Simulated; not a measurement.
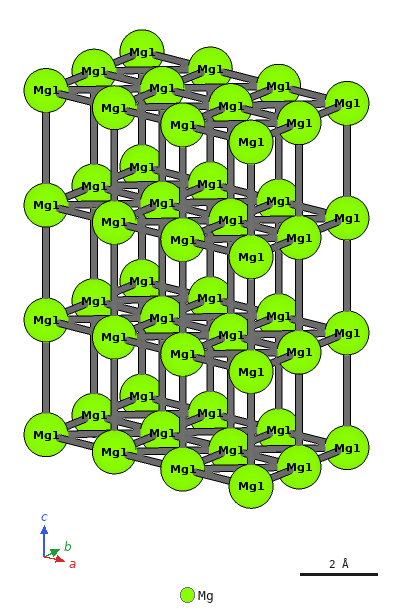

The starting point is a symmetric starting cell of Mg. A ball-and-stick model of the cell of the calculation, repeated 3 × 2 × 3 with one cell outlined, seen from a free direction.

These are results of an electronic-structure code, DFT PBE, scalar-relativistic, plane waves, PAW, not measurements. Settings: plane-wave cutoff 420 eV; k-point mesh 15 × 15 × 12; occupations gaussian; smearing width 0.1 eV; no spin polarisation.

The variant: The cell is strained by +0.4 % along c and −5.6 % across it (volume −10.6 %), the atoms keeping their fractional coordinates. No relaxation follows. The starting cell wasn't computed here and needn't be at equilibrium, so the pressure needn't be due to the change alone.

What does the calculation give for the changed structure?

The pressure is 6.8 GPa (not all of it need come from the change, since the unchanged cell can be under pressure at this level too). The principal stresses (compression positive) are 0.7 GPa along c and 9.9 GPa across it. All forces vanish by symmetry. Some distances before and after: Mg–Mg 3.049 → 2.878 to 3.056 Å. The space group stays P6/mmm (No. 191).

Drawn alike, the variant:

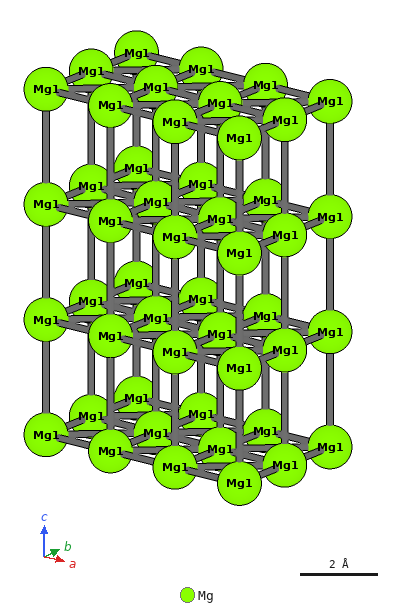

Run time: the PBE single point behind this took 2.8 s of wall time on one thread (processor not recorded). The program was a development build.
